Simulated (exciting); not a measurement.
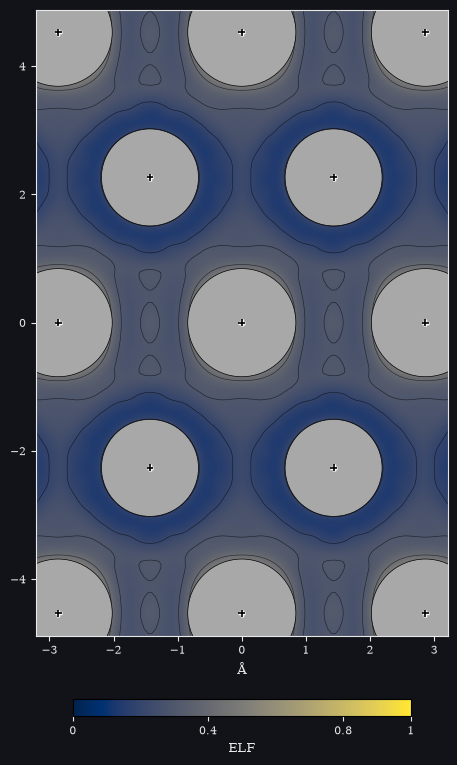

The ELF on a plane through atoms (crosses mark nuclei in the plane; grey discs cover the cores).

These are results of exciting, Kohn-Sham DFT of a periodic cell, PBE, all-electron LAPW+lo, shipped species files, not measurements.

Candidates:
A. GaAs, a = 5.65 Å, b = 5.65 Å, c = 5.65 Å, α = 90.00°, β = 90.00°, γ = 90.00°. Space group F-43m.
B. SnP, a = 5.56 Å, b = 5.56 Å, c = 5.56 Å, α = 90.00°, β = 90.00°, γ = 90.00°. Space group Fm-3m; a structure from a database of computed crystals, not necessarily the ambient phase.
C. ZnPt, a = 2.86 Å, b = 2.86 Å, c = 3.51 Å, α = 90.00°, β = 90.00°, γ = 90.00°. Space group P4/mmm.

**Which candidate gave the map?**

Candidate C: ZnPt on the (011̄) plane of the conventional cell, which holds Pt and Zn. Zn–Pt (2.68 Å): the ELF is about 0.30 at the midpoint; no shared electron pair shows on this line. Pt–Pt (2.86 Å): the ELF is about 0.30 at the midpoint; no shared electron pair shows on this line.

Time and hardware: 3 timed runs behind this (PBE single point; inputs of 2 atoms) took 95 s to 7 min of wall time each, on one thread of Arm Neoverse V1 or Arm Neoverse V2. Launch command: `OMP_NUM_THREADS=1 exciting_smp`. The hosts were shared with other jobs.
